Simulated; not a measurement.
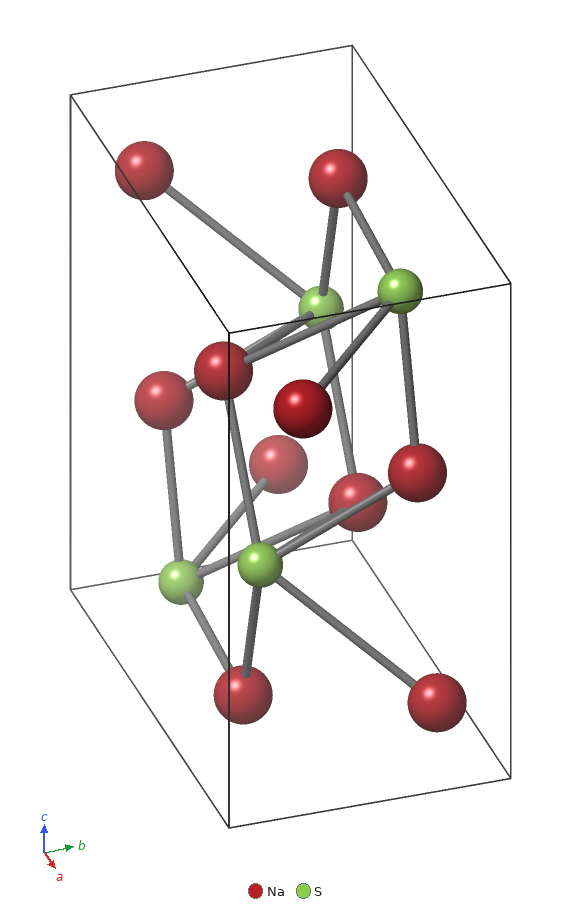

A ball-and-stick rendering, viewed from a general direction. The frame is the conventional unit cell; atoms at its boundary are shown with their periodic copies.

Q: Read off the composition.

A: Na2S. The cell holds 8 Na, 4 S, counting shared atoms by their share.

Q: What are the crystal system and the lattice centring?

A: Primitive orthorhombic.

Q: What is the Hermann-Mauguin symbol of the space group?

A: Pnma (No. 62), with Na on 4c, Na on 4c and S on 4c.

Q: What is the topology of the bonding, in broad terms?

A: The bonds build a three-dimensional framework.

The initial geometry was a structure listed in the Materials Project. Earlier steps of the study may have refined or changed the cell and positions. The program was used for an electronic-structure calculation on it.

Cost: the PBE single point behind this (12 atoms in its input) took 11 s of wall time on one thread of Arm Neoverse V2, with a peak memory of 0.51 GiB. The host was shared, and the program was a development build.
